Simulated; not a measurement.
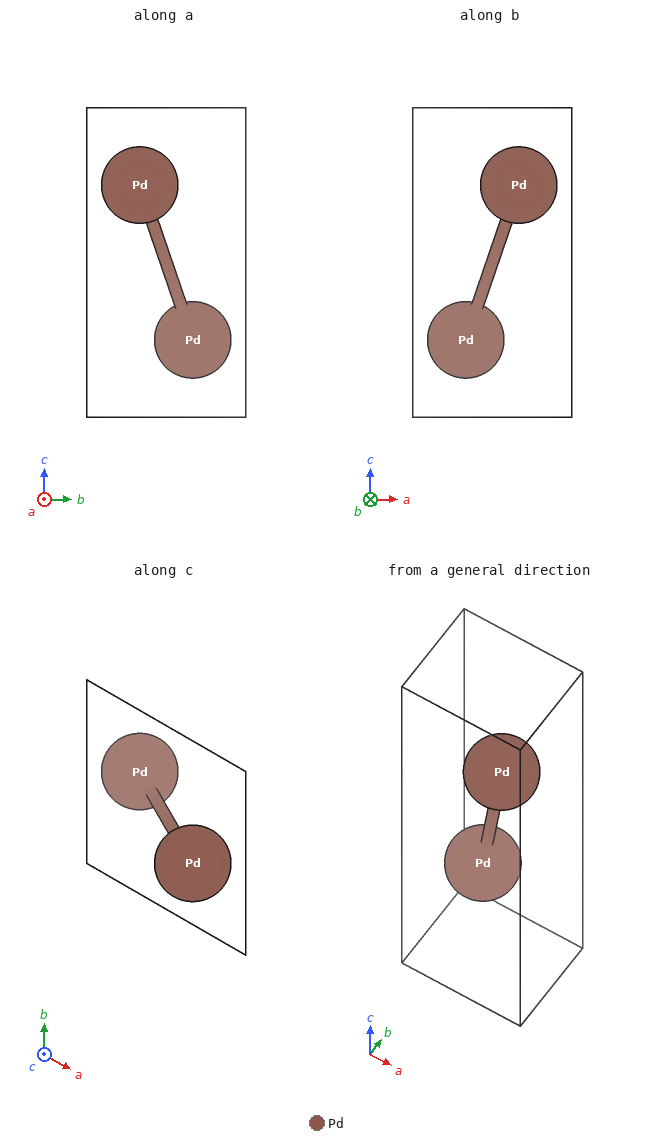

A ball-and-stick rendering, viewed along the a axis, along the b axis, along the c axis and from a general direction. The edges of the conventional unit cell are marked.

The cell is given by a = 2.739 Å, b = 2.739 Å, c = 4.617 Å, α = 90.00°, β = 90.00°, γ = 120.00°.

Bond cut-offs: Pd–Pd up to 3.07 Å (cut-off distances).

Question: What is the cell content?

Answer: 2 (palladium), counting shared atoms by their share.

Question: Which known structure type is this?

Answer: Hexagonal close-packed (Mg type).

Question: What kind of network do the bonds form?

Answer: The bonds build a three-dimensional framework.

Origin of the cell: a structure listed in the Materials Project, with elements exchanged, so it need not be a known form of the compound. The geometry was optimised with DFT r2SCAN, scalar-relativistic, plane waves, PAW.

Timing: the r2SCAN cell relaxation behind this (2 atoms in its input) took 67 s of wall time on one thread of Arm Neoverse V2, with a peak memory of 0.48 GiB. The host was shared, and the program was a development build.
